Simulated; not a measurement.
## Run report: Hf6N4F, geometry relaxation (part 3 of 3)

Hf6N4F (slab, 11 atoms in the cell); DFT PBE, scalar-relativistic, plane waves, PAW, no spin polarisation; cutoff 420 eV, 9×9×1 k-mesh, Gaussian smearing of 0.1 eV. The structure derives from a Materials Project entry. The input holds or restrains some coordinates. It belongs to a series of runs on one base structure; here: F put at a hollow Hf-Hf-Hf site.

Geometry of the input (Å; fractional positions):
```
3.2255  0.0000  0.0000
-1.6128  2.7934  0.0000
0.0000  0.0000  32.0633
Hf 0.0000  0.0000  0.2651
N  0.3333  0.6667  0.3070
Hf 0.6667  0.3333  0.3472
N  0.0000  0.0000  0.3875
Hf 0.3333  0.6667  0.4294
Hf 0.6667  0.3333  0.5075
N  0.0000  0.0000  0.5499
Hf 0.3333  0.6667  0.5908
N  0.6667  0.3333  0.6303
Hf 0.0000  0.0000  0.6711
F  0.3333  0.6667  0.7148
```

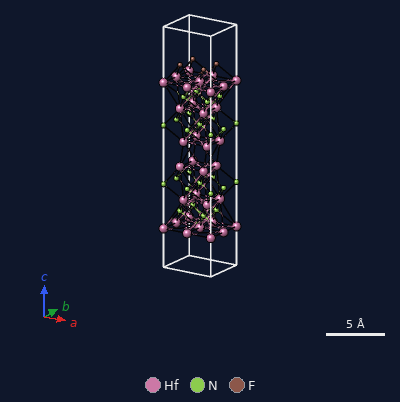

*The geometry at step 4 of the log (ball-and-stick view of the 2 × 2 repeat of the cell, with the vacuum cut short, seen slightly off an axis).*

## Log, continued
```
--- Forces (eV/Å), atoms counted from 1 ---
  atom   1  Hf     0.00000000     0.00000000     0.42892591
  atom   2  N      0.00000000    -0.00000000    -0.03881348
  atom   3  Hf    -0.00000000    -0.00000000    -0.61418248
  atom   4  N     -0.00000000     0.00000000    -0.00491938
  atom   5  Hf     0.00000000    -0.00000000     0.22433822
  atom   6  Hf     0.00000000     0.00000000     0.01064481
  atom   7  N      0.00000000     0.00000000     0.01750154
  atom   8  Hf     0.00000000    -0.00000000    -0.01035262
  atom   9  N      0.00000000     0.00000000    -0.01288723
  atom  10  Hf     0.00000000    -0.00000000     0.01214773
  atom  11  F      0.00000000     0.00000000    -0.01245521
  max |Σ_I F_I| component: 5.22e-5 eV/Å
--- Band table (eV; the first three rows and the last of 12) ---
  k-point 0: bands = ["-54.3359", "-53.6698", "-53.5778", "-53.4826", "-52.7303", "-52.6813", "-23.4003", "-22.8201", "-22.8201", "-22.6559", "-22.5134", "-22.2237", "-22.1579", "-22.1579", "-22.0661", "-22.0661", "-21.8161", "-21.8161", "-21.6678", "-21.2740", "-21.1662", "-21.1662", "-21.0939", "-21.0939", "-17.3057", "-7.9586", "-7.4917", "-6.4598", "-6.1957", "-4.2758", "-4.2758", "-4.2421", "-4.2387", "-4.2225", "-4.2225", "-4.1674", "-3.6012", "-3.6012", "-3.5939", "-3.5666", "-3.5533", "-3.5533", "-3.5221", "-3.5084", "-3.5084", "-3.5028", "-3.4971", "-3.4600", "-3.4600", "-3.4298", "-3.4273", "-3.4269", "-3.4269", "-3.4164", "-3.4164", "-3.3777", "-3.3268", "-2.6727", "-2.6660", "-2.6660", "-2.6608", "-2.6465", "-2.6465", "-2.6357", "-2.6176", "-2.6176", "-2.6119", "-2.5969", "-2.5969", "-2.5931", "-2.5571", "0.1368", "1.1549", "1.1549", "1.3579", "1.7211", "3.3280", "3.3280", "3.3802", "3.7710", "3.7710", "3.8049", "5.0769", "5.0769", "5.4168", "5.4168", "6.4529", "7.4882", "8.5256", "8.9431", "8.9431", "9.1470", "9.3380", "9.5693", "9.5693", "9.8777", "10.2870", "10.5195", "10.6541", "10.6541", "11.1627", "11.1627", "11.2164", "11.2531", "11.2531", "11.5455", "11.5455", "12.1574", "12.3692", "12.3692"]
  k-point 1: bands = ["-54.3316", "-53.6657", "-53.5734", "-53.4790", "-52.7257", "-52.6781", "-23.3722", "-22.9201", "-22.8379", "-22.6312", "-22.4936", "-22.2411", "-22.2344", "-22.1739", "-22.1267", "-22.0841", "-21.8812", "-21.8301", "-21.6502", "-21.3089", "-21.1998", "-21.1842", "-21.1583", "-21.1061", "-17.2862", "-7.8261", "-7.3260", "-6.4450", "-6.2133", "-4.2739", "-4.2710", "-4.2392", "-4.2330", "-4.2264", "-4.2232", "-4.1755", "-3.5982", "-3.5968", "-3.5884", "-3.5637", "-3.5575", "-3.5542", "-3.5299", "-3.5045", "-3.5034", "-3.4972", "-3.4920", "-3.4641", "-3.4606", "-3.4366", "-3.4333", "-3.4269", "-3.4251", "-3.4151", "-3.4150", "-3.3742", "-3.3334", "-2.6687", "-2.6664", "-2.6629", "-2.6556", "-2.6463", "-2.6450", "-2.6311", "-2.6202", "-2.6167", "-2.6092", "-2.6018", "-2.5977", "-2.5957", "-2.5638", "0.2932", "1.0035", "1.1677", "1.6417", "1.8738", "2.9646", "3.1221", "3.3524", "3.7578", "3.8443", "4.3179", "4.6788", "4.7058", "4.9907", "5.2968", "6.6543", "7.5137", "8.1461", "8.5856", "8.8912", "9.2297", "9.2930", "9.7238", "9.8645", "9.9144", "10.1126", "10.5399", "10.7145", "10.7163", "11.1973", "11.2786", "11.4765", "11.6173", "11.6981", "11.9472", "12.0580", "12.2596", "12.2652", "12.3431"]
  k-point 2: bands = ["-54.3207", "-53.6553", "-53.5623", "-53.4699", "-52.7142", "-52.6700", "-23.3033", "-23.1469", "-22.8826", "-22.5712", "-22.4801", "-22.3994", "-22.3807", "-22.2144", "-22.1791", "-22.1294", "-22.0358", "-21.8656", "-21.6146", "-21.4444", "-21.3235", "-21.2287", "-21.2242", "-21.1379", "-17.2463", "-7.5308", "-6.9290", "-6.3881", "-6.2560", "-4.2659", "-4.2595", "-4.2409", "-4.2299", "-4.2250", "-4.2151", "-4.1942", "-3.5863", "-3.5858", "-3.5757", "-3.5695", "-3.5581", "-3.5543", "-3.5466", "-3.4917", "-3.4909", "-3.4856", "-3.4773", "-3.4705", "-3.4633", "-3.4547", "-3.4388", "-3.4333", "-3.4255", "-3.4105", "-3.4076", "-3.3660", "-3.3490", "-2.6669", "-2.6565", "-2.6555", "-2.6532", "-2.6431", "-2.6385", "-2.6230", "-2.6187", "-2.6178", "-2.6121", "-2.6102", "-2.5995", "-2.5915", "-2.5786", "0.5510", "0.7853", "1.1726", "1.9872", "2.2500", "2.7798", "2.9048", "3.2995", "3.3820", "3.6311", "3.9524", "4.3512", "4.6496", "4.8432", "5.0734", "6.6699", "7.2878", "7.5804", "8.0393", "8.6403", "9.1776", "9.5969", "9.9252", "10.0339", "10.3222", "10.6899", "10.7815", "11.1460", "11.2156", "11.4865", "11.7338", "11.7913", "11.9081", "12.1140", "12.4654", "12.4735", "12.7197", "12.8855", "13.0021"]
  k-point 11: bands = ["-54.2946", "-53.6303", "-53.5356", "-53.4480", "-52.6857", "-52.6513", "-23.3479", "-23.3125", "-23.1297", "-22.5929", "-22.5623", "-22.5595", "-22.5466", "-22.3890", "-22.3687", "-22.2206", "-22.2042", "-22.1141", "-21.6113", "-21.5817", "-21.5647", "-21.4734", "-21.3053", "-21.2984", "-17.1755", "-7.0806", "-6.3097", "-6.1002", "-6.0646", "-4.2509", "-4.2456", "-4.2448", "-4.2361", "-4.2272", "-4.1905", "-4.1836", "-3.5949", "-3.5771", "-3.5756", "-3.5607", "-3.5449", "-3.5337", "-3.5235", "-3.5026", "-3.4790", "-3.4767", "-3.4604", "-3.4529", "-3.4483", "-3.4474", "-3.4471", "-3.4391", "-3.4197", "-3.4068", "-3.3876", "-3.3539", "-3.3479", "-2.6595", "-2.6587", "-2.6570", "-2.6436", "-2.6400", "-2.6240", "-2.6221", "-2.6192", "-2.6117", "-2.6099", "-2.6055", "-2.6020", "-2.5770", "-2.5656", "0.5110", "0.6631", "1.0999", "1.8848", "2.4547", "2.6555", "2.9046", "3.0513", "3.0742", "3.2260", "3.7286", "3.9675", "4.0030", "4.1528", "4.2098", "7.7930", "8.3782", "8.3826", "8.7606", "9.1203", "9.4101", "9.5040", "9.6977", "10.7365", "10.8588", "11.2002", "11.4378", "11.4911", "11.8947", "12.0926", "12.3546", "13.1583", "13.1689", "13.5482", "13.6423", "14.1525", "14.1838", "14.4287", "14.5400"]
--- Relaxed structure (6 steps of the walk, 6 accepted, 0 SCFs on fresh bases) ---
  F+E_penalty+E_count = -96686.18213317 eV   max|allowed force component| = 1.750e-2 eV/Å
  atoms:
    - { symbol: Hf, position: [-6.728624391459544e-18, -4.541821464427045e-17, 0.2651008806] }
    - { symbol: N, position: [0.3333333333333333, 0.6666666666666666, 0.3070011588] }
    - { symbol: Hf, position: [0.6666666666666667, 0.3333333333333333, 0.3472450515] }
    - { symbol: N, position: [-6.728624391459544e-18, -4.541821464427045e-17, 0.3874889442] }
    - { symbol: Hf, position: [0.3333333333333333, 0.6666666666666666, 0.4293892224] }
    - { symbol: Hf, position: [0.6666666666666667, 0.3333333333333333, 0.5076930038059208] }
    - { symbol: N, position: [-6.81788400994157e-18, -4.541821464427048e-17, 0.5498782886242312] }
    - { symbol: Hf, position: [0.3333333333333333, 0.6666666666666666, 0.5905819977163538] }
    - { symbol: N, position: [0.6666666666666667, 0.3333333333333333, 0.6320456170706331] }
    - { symbol: Hf, position: [-1.083058530810189e-17, -4.5418214644270467e-17, 0.6683378610085782] }
    - { symbol: F, position: [0.3333333333333333, 0.6666666666666666, 0.7112650199767007] }
```

## Trajectory as extended XYZ (Å, eV, eV/Å), 6 frames, from step=1 to step=6
```
11
Lattice="3.2255 0.0000 0.0000 -1.6128 2.7934 0.0000 0.0000 0.0000 32.0633" Properties=species:S:1:pos:R:3:forces:R:3 step=1 energy=-96686.11298
Hf    0.0000    0.0000    8.5000    0.0000   0.0000   0.4403
N     0.0000    1.8623    9.8435    0.0000   0.0000  -0.0387
Hf    1.6128    0.9311   11.1338    0.0000   0.0000  -0.6306
N     0.0000    0.0000   12.4242    0.0000   0.0000  -0.0029
Hf    0.0000    1.8623   13.7676    0.0000   0.0000   0.1960
Hf    1.6128    0.9311   16.2731    0.0000   0.0000   0.0343
N     0.0000    0.0000   17.6328    0.0000   0.0000   0.0718
Hf    0.0000    1.8623   18.9422    0.0000   0.0000  -0.0368
N     1.6128    0.9311   20.2101    0.0000   0.0000   0.8313
Hf    0.0000    0.0000   21.5185    0.0000   0.0000  -0.7232
F     0.0000    1.8623   22.9185    0.0000   0.0000  -0.1420
11
Lattice="3.2255 0.0000 0.0000 -1.6128 2.7934 0.0000 0.0000 0.0000 32.0633" Properties=species:S:1:pos:R:3:forces:R:3 step=2 energy=-96686.15373
Hf    0.0000    0.0000    8.5000    0.0000   0.0000   0.4147
N     0.0000    1.8623    9.8435    0.0000   0.0000  -0.0449
Hf    1.6128    0.9311   11.1338    0.0000   0.0000  -0.5774
N     0.0000    0.0000   12.4242    0.0000   0.0000   0.0481
Hf    0.0000    1.8623   13.7676    0.0000   0.0000   0.5421
Hf    1.6128    0.9311   16.3401    0.0000   0.0000  -0.3115
N     0.0000    0.0000   17.6994    0.0000   0.0000  -0.1769
Hf    0.0000    1.8623   18.9998    0.0000   0.0000  -0.4330
N     1.6128    0.9311   20.2674    0.0000   0.0000   0.5369
Hf    0.0000    0.0000   21.4659    0.0000   0.0000   0.0296
F     0.0000    1.8623   22.8444    0.0000   0.0000  -0.0288
11
Lattice="3.2255 0.0000 0.0000 -1.6128 2.7934 0.0000 0.0000 0.0000 32.0633" Properties=species:S:1:pos:R:3:forces:R:3 step=3 energy=-96686.16898
Hf    0.0000    0.0000    8.5000    0.0000   0.0000   0.4270
N     0.0000    1.8623    9.8435    0.0000   0.0000  -0.0310
Hf    1.6128    0.9311   11.1338    0.0000   0.0000  -0.6318
N     0.0000    0.0000   12.4242    0.0000   0.0000  -0.0762
Hf    0.0000    1.8623   13.7676    0.0000   0.0000   0.0004
Hf    1.6128    0.9311   16.2316    0.0000   0.0000   0.3221
N     0.0000    0.0000   17.5938    0.0000   0.0000  -0.0062
Hf    0.0000    1.8623   18.9017    0.0000   0.0000  -0.3630
N     1.6128    0.9311   20.1975    0.0000   0.0000   0.1539
Hf    0.0000    0.0000   21.3598    0.0000   0.0000   0.1754
F     0.0000    1.8623   22.7311    0.0000   0.0000   0.0298
11
Lattice="3.2255 0.0000 0.0000 -1.6128 2.7934 0.0000 0.0000 0.0000 32.0633" Properties=species:S:1:pos:R:3:forces:R:3 step=4 energy=-96686.18003
Hf    0.0000    0.0000    8.5000    0.0000   0.0000   0.4308
N     0.0000    1.8623    9.8435    0.0000   0.0000  -0.0426
Hf    1.6128    0.9311   11.1338    0.0000   0.0000  -0.6119
N     0.0000    0.0000   12.4242    0.0000   0.0000   0.0016
Hf    0.0000    1.8623   13.7676    0.0000   0.0000   0.1925
Hf    1.6128    0.9311   16.2770    0.0000   0.0000  -0.0923
N     0.0000    0.0000   17.6230    0.0000   0.0000  -0.0730
Hf    0.0000    1.8623   18.9101    0.0000   0.0000   0.2233
N     1.6128    0.9311   20.2454    0.0000   0.0000  -0.0160
Hf    0.0000    0.0000   21.4087    0.0000   0.0000  -0.0446
F     0.0000    1.8623   22.7808    0.0000   0.0000   0.0317
11
Lattice="3.2255 0.0000 0.0000 -1.6128 2.7934 0.0000 0.0000 0.0000 32.0633" Properties=species:S:1:pos:R:3:forces:R:3 step=5 energy=-96686.18213
Hf    0.0000    0.0000    8.5000    0.0000   0.0000   0.4289
N     0.0000    1.8623    9.8435    0.0000   0.0000  -0.0388
Hf    1.6128    0.9311   11.1338    0.0000   0.0000  -0.6141
N     0.0000    0.0000   12.4242    0.0000   0.0000  -0.0050
Hf    0.0000    1.8623   13.7676    0.0000   0.0000   0.2241
Hf    1.6128    0.9311   16.2783    0.0000   0.0000   0.0108
N     0.0000    0.0000   17.6309    0.0000   0.0000   0.0174
Hf    0.0000    1.8623   18.9360    0.0000   0.0000  -0.0104
N     1.6128    0.9311   20.2654    0.0000   0.0000  -0.0129
Hf    0.0000    0.0000   21.4291    0.0000   0.0000   0.0117
F     0.0000    1.8623   22.8055    0.0000   0.0000  -0.0126
11
Lattice="3.2255 0.0000 0.0000 -1.6128 2.7934 0.0000 0.0000 0.0000 32.0633" Properties=species:S:1:pos:R:3:forces:R:3 step=6 energy=-96686.18213
Hf    0.0000    0.0000    8.5000    0.0000   0.0000   0.4289
N     0.0000    1.8623    9.8435    0.0000   0.0000  -0.0388
Hf    1.6128    0.9311   11.1338    0.0000   0.0000  -0.6142
N     0.0000    0.0000   12.4242    0.0000   0.0000  -0.0049
Hf    0.0000    1.8623   13.7676    0.0000   0.0000   0.2243
Hf    1.6128    0.9311   16.2783    0.0000   0.0000   0.0106
N     0.0000    0.0000   17.6309    0.0000   0.0000   0.0175
Hf    0.0000    1.8623   18.9360    0.0000   0.0000  -0.0104
N     1.6128    0.9311   20.2654    0.0000   0.0000  -0.0129
Hf    0.0000    0.0000   21.4291    0.0000   0.0000   0.0121
F     0.0000    1.8623   22.8055    0.0000   0.0000  -0.0125
```

## Summary

```tsv
quantity	value
outcome	converged under the restraints of the input
electrons treated	183
free energy	−96686.1821 eV
work function, top face	3.32 eV
work function, bottom face	4.53 eV
Fermi energy	8.984 eV
gap on the k-point mesh	none (metallic)
final volume	288.90 Å³
work function (upper face)	3.32 eV
largest force (length of the vector) at the end, held atoms and coordinates included	0.614 eV/Å
hardware	2 threads of AMD EPYC (Zen 3), 189 GiB of memory available, shared host
wall time	6.4 min (CPU time 12 min)
peak memory	0.87 GiB
```

## Notes

Warnings of the run: the exchange-correlation potential is rough where the density is thin. Spin–orbit coupling is left out, which matters for Hf. The cell holds an odd number of electrons but the run has no spin polarisation.
